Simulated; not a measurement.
# Molecular dynamics of Mg13O12 (part 4 of 4)

The same run, continued: Mg13O12 (slab, 25 atoms in the cell); DFT PBE, scalar-relativistic, plane waves, PAW, PAW set soft_1, no spin polarisation; cutoff 420 eV, 2×2×1 k-mesh, Fermi–Dirac smearing of 0.05 eV. The structure derives from an entry of the Crystallography Open Database. The input holds or restrains some coordinates. It belongs to a series of runs on one base structure; here: dynamics from the start.

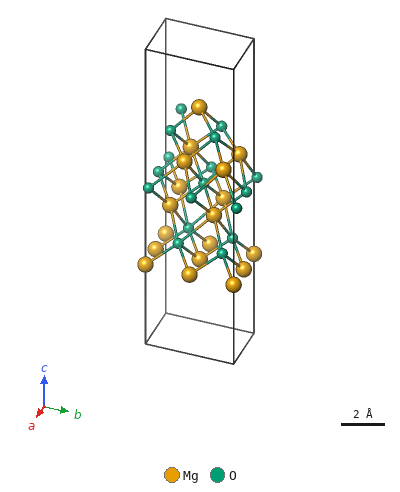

Figure 1. The geometry at step 108 of the log (ball-and-stick view of the cell of the calculation, with the vacuum cut short, seen slightly off an axis).

**Trajectory as extended XYZ, continued**
```
25
Lattice="5.4461 0.0000 0.0000 2.7231 4.7165 0.0000 0.0000 0.0000 17.5584" Properties=species:S:1:pos:R:3:forces:R:3 step=87 time_fs=130.5 energy=-31832.57462 temperature=580.4
Mg    0.0000    0.0000    1.0000   -0.2746   0.0116  -1.5209
O     4.0846    3.9304    2.1117   -0.0248   0.3542   1.9544
Mg    1.3615    2.3582    1.0000   -0.1009   0.2756  -1.4835
O     2.7231    1.5722    2.1117    0.8190   0.4920   1.2832
Mg    2.7231    0.0000    1.0000    0.3539  -0.0643  -1.6804
O     6.8077    3.9304    2.1117   -0.1792   0.4057   1.4610
Mg    4.0846    2.3582    1.0000    0.0447  -0.0673  -1.4056
O     5.4461    1.5722    2.1117   -0.0809   0.3065   1.3049
Mg    5.3713    3.4510    3.6087    1.6552  -1.6836  -0.0164
O     1.2880    2.4957    4.6755    0.2777  -0.1741   0.1330
Mg    4.2013    1.0943    3.6509   -1.0654  -1.7198  -0.8208
O     5.4635    0.1613    4.7268    0.2638  -0.2131   0.0542
Mg    2.6714    3.3471    3.5768   -0.6874  -0.6144   0.1234
O     4.0304    2.5763    4.7715   -0.0060   0.0821   0.3008
Mg    1.4557    0.8875    3.3435   -1.4430   0.9323   2.5396
O     2.7433    0.1744    4.8280   -0.0808   0.5986  -0.1131
Mg    2.6275    1.6790    6.1760   -0.7456   0.0890   0.0068
O     4.0381    0.8924    7.4308   -0.4066   0.6286  -0.8537
Mg    4.0608    4.0089    6.2218   -0.8215   1.3871  -0.1979
O     5.4034    3.2077    7.4125    0.3931   0.8516  -1.5736
Mg    5.3640    1.6598    6.0032    0.2997   0.6457   0.3422
O     1.0507    1.0364    7.3958    1.6419  -1.2361  -0.2636
Mg    6.7137    4.0830    6.3904    1.0384  -1.0976  -0.2676
O     2.6742    3.1822    7.4342   -0.4475   0.8416  -1.3115
Mg    4.0861    2.5023    8.3738   -0.4231  -1.0319   2.0052
25
Lattice="5.4461 0.0000 0.0000 2.7231 4.7165 0.0000 0.0000 0.0000 17.5584" Properties=species:S:1:pos:R:3:forces:R:3 step=94 time_fs=141.0 energy=-31832.61637 temperature=599.2
Mg    0.0000    0.0000    1.0000   -0.1625  -0.0045  -1.6018
O     4.0846    3.9304    2.1117   -0.1397   0.3238   1.8811
Mg    1.3615    2.3582    1.0000   -0.0841   0.1451  -1.5546
O     2.7231    1.5722    2.1117    0.2342   0.2145   1.8673
Mg    2.7231    0.0000    1.0000    0.2121  -0.0082  -1.7027
O     6.8077    3.9304    2.1117   -0.3323   0.5319   1.4464
Mg    4.0846    2.3582    1.0000    0.0248   0.0097  -1.4964
O     5.4461    1.5722    2.1117   -0.1246   0.3651   1.2270
Mg    5.3843    3.4303    3.5719    0.2212  -1.1620   0.7396
O     1.2231    2.5149    4.6569    1.0291  -0.8863   0.3550
Mg    4.1659    1.0664    3.5830   -0.8780  -0.7817   0.9739
O     5.4751    0.1904    4.7478   -0.1993  -0.4739  -0.6341
Mg    2.5670    3.3061    3.5690    1.2309  -0.0600   0.8399
O     4.0095    2.6011    4.8533   -0.2919  -0.7203  -1.7905
Mg    1.3708    0.8574    3.4068   -0.3467   0.8047   1.9846
O     2.7884    0.1197    4.9304   -0.7159   0.9124  -1.6760
Mg    2.6044    1.6755    6.1254    0.0174  -0.0798   0.2147
O     4.0470    0.8822    7.3651   -0.2598   0.7143  -0.0717
Mg    4.0913    4.0352    6.2622   -1.0311   1.7668  -0.8142
O     5.4141    3.2668    7.3691   -0.2772  -0.2514   0.4448
Mg    5.3688    1.7542    6.0481   -0.2777  -0.5616  -0.2241
O     0.9966    1.0550    7.4740    1.7453  -1.0346  -0.5369
Mg    6.7606    4.0356    6.3613    1.2360   0.0318  -0.3915
O     2.7637    3.1672    7.3162   -1.1887   0.5870   0.0227
Mg    4.0765    2.4480    8.3992    0.3585  -0.3826   0.4978
25
Lattice="5.4461 0.0000 0.0000 2.7231 4.7165 0.0000 0.0000 0.0000 17.5584" Properties=species:S:1:pos:R:3:forces:R:3 step=101 time_fs=151.5 energy=-31832.71860 temperature=645.9
Mg    0.0000    0.0000    1.0000    0.0164  -0.0146  -1.3863
O     4.0846    3.9304    2.1117   -0.1388   0.3337   1.8071
Mg    1.3615    2.3582    1.0000   -0.0244  -0.0199  -1.3981
O     2.7231    1.5722    2.1117   -0.1980   0.1266   1.9887
Mg    2.7231    0.0000    1.0000   -0.0052   0.0498  -1.4330
O     6.8077    3.9304    2.1117   -0.3570   0.4644   1.7007
Mg    4.0846    2.3582    1.0000   -0.0165   0.0869  -1.3380
O     5.4461    1.5722    2.1117   -0.1568   0.3263   1.5277
Mg    5.4069    3.3599    3.5624   -1.1779  -0.3203   0.3619
O     1.2199    2.4809    4.6660    0.6626  -0.5463   1.0405
Mg    4.0924    1.0028    3.5504   -0.5505  -0.2332   0.9895
O     5.4698    0.1876    4.7373   -1.2544  -0.7577   0.2980
Mg    2.5144    3.2619    3.5916    2.5206   0.3442   0.0504
O     3.9740    2.5841    4.8296    0.2243  -0.5429  -1.7354
Mg    1.2731    0.8603    3.5499    1.3276   0.1210  -0.3015
O     2.7892    0.1201    4.9298   -0.8124   0.2191  -1.9556
Mg    2.5821    1.6692    6.0840    0.8439  -0.0814   0.4719
O     4.0386    0.9148    7.2916   -0.0935  -0.0026   0.1558
Mg    4.0806    4.1333    6.2680   -0.2729   0.6278  -0.9681
O     5.4121    3.3150    7.3458   -0.2522  -0.5436   1.0180
Mg    5.3623    1.8264    6.0846   -0.6113  -1.1672  -0.2474
O     1.0546    1.0086    7.5154    1.1118  -0.1785  -0.9982
Mg    6.8526    3.9911    6.3151   -0.7163   1.5632  -0.4270
O     2.7838    3.1860    7.2033   -0.1468  -0.5167   1.9079
Mg    4.0781    2.3779    8.4468    0.0775   0.6618  -1.1294
25
Lattice="5.4461 0.0000 0.0000 2.7231 4.7165 0.0000 0.0000 0.0000 17.5584" Properties=species:S:1:pos:R:3:forces:R:3 step=108 time_fs=162.0 energy=-31833.06946 temperature=804.7
Mg    0.0000    0.0000    1.0000    0.0889   0.0080  -1.0424
O     4.0846    3.9304    2.1117   -0.1830   0.3007   1.5852
Mg    1.3615    2.3582    1.0000    0.0147  -0.0882  -1.0843
O     2.7231    1.5722    2.1117   -0.3784   0.1814   1.6492
Mg    2.7231    0.0000    1.0000   -0.1036   0.0628  -1.1057
O     6.8077    3.9304    2.1117   -0.2834   0.2230   1.9143
Mg    4.0846    2.3582    1.0000   -0.0348   0.0761  -1.0815
O     5.4461    1.5722    2.1117   -0.1231   0.2017   1.7960
Mg    5.3856    3.2732    3.5681   -0.6446   0.0156  -0.2790
O     1.2582    2.4183    4.7377   -0.1726   0.9349   0.6732
Mg    3.9970    0.9275    3.5569    0.3535  -0.0843  -0.2039
O     5.3881    0.1368    4.7443   -0.9606  -0.5211   0.7820
Mg    2.5618    3.2314    3.6157    1.1686   0.4088  -1.0411
O     3.9546    2.5310    4.6997    0.9481  -0.3214   0.0387
Mg    1.2281    0.8688    3.6814    1.4526  -0.5194  -2.1548
O     2.7355    0.1344    4.8084   -0.9108  -0.6374  -0.5372
Mg    2.5946    1.6605    6.0636    1.0640   0.2148   0.7741
O     4.0238    0.9472    7.2261    0.0673  -0.7271   0.0008
Mg    4.0565    4.2540    6.2351    0.1742  -1.7177  -0.2736
O     5.3951    3.3306    7.3809    0.1634  -0.1545  -0.0467
Mg    5.3318    1.8512    6.1114   -0.1984  -0.8009  -0.0172
O     1.1857    0.9521    7.4941    0.3069   0.9731  -0.8188
Mg    6.9165    4.0080    6.2527   -1.9478   1.1900   0.2710
O     2.7910    3.1795    7.2029    0.2837  -0.1372   1.3794
Mg    4.0836    2.3339    8.4509   -0.1449   0.9183  -1.1777
25
Lattice="5.4461 0.0000 0.0000 2.7231 4.7165 0.0000 0.0000 0.0000 17.5584" Properties=species:S:1:pos:R:3:forces:R:3 step=116 time_fs=174.0 energy=-31832.67271 temperature=625.2
Mg    0.0000    0.0000    1.0000    0.0796   0.0486  -0.9870
O     4.0846    3.9304    2.1117   -0.3232   0.2533   1.4482
Mg    1.3615    2.3582    1.0000    0.0241  -0.0871  -0.9877
O     2.7231    1.5722    2.1117   -0.4930   0.2672   1.3497
Mg    2.7231    0.0000    1.0000   -0.1228   0.0433  -1.0550
O     6.8077    3.9304    2.1117   -0.1903   0.0247   1.8679
Mg    4.0846    2.3582    1.0000   -0.0308   0.0153  -1.0977
O     5.4461    1.5722    2.1117   -0.0200   0.0309   1.8605
Mg    5.3368    3.1764    3.5571    1.3683   0.4753  -1.0182
O     1.2895    2.4120    4.8623   -0.4890   0.7319  -0.9488
Mg    3.9113    0.8357    3.5503    1.4467  -0.2155  -1.1896
O     5.2416    0.0485    4.7973    1.7332   0.7808  -0.8533
Mg    2.6682    3.2185    3.5891   -1.2084   0.3020  -1.1789
O     4.0006    2.4399    4.5664    0.1485  -0.5179   2.2540
Mg    1.2373    0.8574    3.7231   -1.1268   0.3185  -2.2620
O     2.6070    0.0985    4.6418    0.1194  -1.1502   1.9420
Mg    2.6593    1.6639    6.0771    0.0442   0.7472   0.0665
O     4.0153    0.9316    7.1585    0.4721  -0.3206   0.7985
Mg    4.0354    4.3026    6.1820   -0.0184  -2.5780   0.2051
O     5.3888    3.3351    7.4162    0.3464   0.0158  -0.8451
Mg    5.2932    1.8389    6.1387    1.2460  -0.2021  -0.3151
O     1.3567    0.9638    7.4103   -0.7065   1.1552   0.0080
Mg    6.8930    4.0757    6.2019   -1.5135  -1.5776   1.5134
O     2.8089    3.1715    7.3007   -0.7374   1.1575  -0.4656
Mg    4.0832    2.3281    8.3986   -0.0483   0.2817  -0.1096
25
Lattice="5.4461 0.0000 0.0000 2.7231 4.7165 0.0000 0.0000 0.0000 17.5584" Properties=species:S:1:pos:R:3:forces:R:3 step=123 time_fs=184.5 energy=-31832.79467 temperature=680.0
Mg    0.0000    0.0000    1.0000    0.0839   0.0624  -1.3459
O     4.0846    3.9304    2.1117   -0.3564   0.1722   1.2962
Mg    1.3615    2.3582    1.0000    0.0445  -0.0876  -1.3076
O     2.7231    1.5722    2.1117   -0.5291   0.2800   1.3116
Mg    2.7231    0.0000    1.0000   -0.1616   0.0349  -1.3539
O     6.8077    3.9304    2.1117   -0.1621  -0.1190   1.6706
Mg    4.0846    2.3582    1.0000   -0.0375  -0.0148  -1.4128
O     5.4461    1.5722    2.1117   -0.0288  -0.0755   1.6970
Mg    5.3459    3.1117    3.5075    1.0764   0.6286  -0.0260
O     1.2870    2.4569    4.9117    0.0356  -0.3356  -1.9670
Mg    3.8956    0.7468    3.4991    0.7707   0.0165   0.2644
O     5.2147    0.0148    4.7966    1.8279   0.5785  -1.0817
Mg    2.7184    3.2187    3.5171   -0.8877  -0.4427   0.4980
O     4.0523    2.3300    4.5860   -1.1030   0.2348   1.1155
Mg    1.2088    0.8573    3.6589   -0.6970   0.5749  -0.7927
O     2.5001   -0.0042    4.6103    1.2743   0.0216   1.2746
Mg    2.7217    1.6993    6.0914   -0.5864   0.7325  -1.1667
O     4.0383    0.8978    7.1530    0.5078   0.7508   1.3733
Mg    4.0170    4.2336    6.1441   -0.1339  -0.9166   0.4884
O     5.4032    3.3379    7.3943   -0.2975  -0.2084  -0.5080
Mg    5.3121    1.8145    6.1479    1.7838  -0.4993  -0.7873
O     1.4589    1.0476    7.3332   -1.5033  -0.2700   0.4345
Mg    6.8033    4.0741    6.2175   -0.4289  -1.9873   0.5068
O     2.7815    3.2348    7.3657   -0.5820   0.7658  -0.8305
Mg    4.0805    2.3393    8.3446    0.0904   0.1033   0.6490
25
Lattice="5.4461 0.0000 0.0000 2.7231 4.7165 0.0000 0.0000 0.0000 17.5584" Properties=species:S:1:pos:R:3:forces:R:3 step=130 time_fs=195.0 energy=-31832.84553 temperature=703.2
Mg    0.0000    0.0000    1.0000    0.0950   0.0285  -1.7292
O     4.0846    3.9304    2.1117   -0.2403   0.0782   1.1666
Mg    1.3615    2.3582    1.0000    0.0916  -0.0796  -1.7170
O     2.7231    1.5722    2.1117   -0.4573   0.1631   1.3720
Mg    2.7231    0.0000    1.0000   -0.2088   0.0430  -1.6511
O     6.8077    3.9304    2.1117   -0.1456  -0.3529   1.3197
Mg    4.0846    2.3582    1.0000   -0.0607  -0.0185  -1.6733
O     5.4461    1.5722    2.1117   -0.2737  -0.0433   1.2887
Mg    5.3970    3.0749    3.4583   -0.6217   0.7730   1.3597
O     1.2866    2.4836    4.8368    0.5533  -0.7369  -1.7461
Mg    3.9136    0.6613    3.4595   -0.0344   0.9078   1.7775
O     5.3005    0.0172    4.7289    0.2824  -0.1079  -0.2807
Mg    2.7308    3.2013    3.4643   -0.1277  -0.8124   1.5863
O     4.0416    2.2360    4.6755   -0.4620   1.1203  -0.9292
Mg    1.1564    0.8762    3.5615    1.5881  -0.7139   1.0218
O     2.4714   -0.1047    4.6579    1.2797   1.3859  -0.4367
Mg    2.7608    1.7613    6.0615   -0.7043  -0.6117  -0.6723
O     4.0909    0.9018    7.2250   -0.1400   0.0395  -0.1571
Mg    3.9939    4.1236    6.1250    0.0947   0.6383   0.1306
O     5.3950    3.3251    7.3424   -1.3192  -0.6743   0.3996
Mg    5.4025    1.7670    6.1251    0.5843  -1.0869  -0.6797
O     1.4689    1.1187    7.2825   -0.9987  -0.9507   0.4251
Mg    6.6970    3.9990    6.2553    1.2089   0.7844  -0.7185
O     2.7196    3.3432    7.3803    0.2765  -0.6253  -0.3612
Mg    4.0798    2.3590    8.3170   -0.2602   0.8522   0.9044
```

**Key numbers**

```tsv
quantity	value
outcome	finished
mean temperature over the second half	679 K
trajectory	130 steps, 195 fs
ensemble	nve
temperature in the input	1400.0 K
time step	1.5 fs
electrons treated	202
potential energy (free energy of the electrons) (last step)	−31832.8455 eV
Fermi energy (last step)	2.903 eV
largest force (length of the vector) (last step), held atoms and coordinates included	2.019 eV/Å
wall time	15 min (CPU time 28 min)
peak memory	1.1 GiB
```

The k-point mesh may be coarse for a cell of this size, so the results may not be converged. So short a trajectory is not equilibrated.
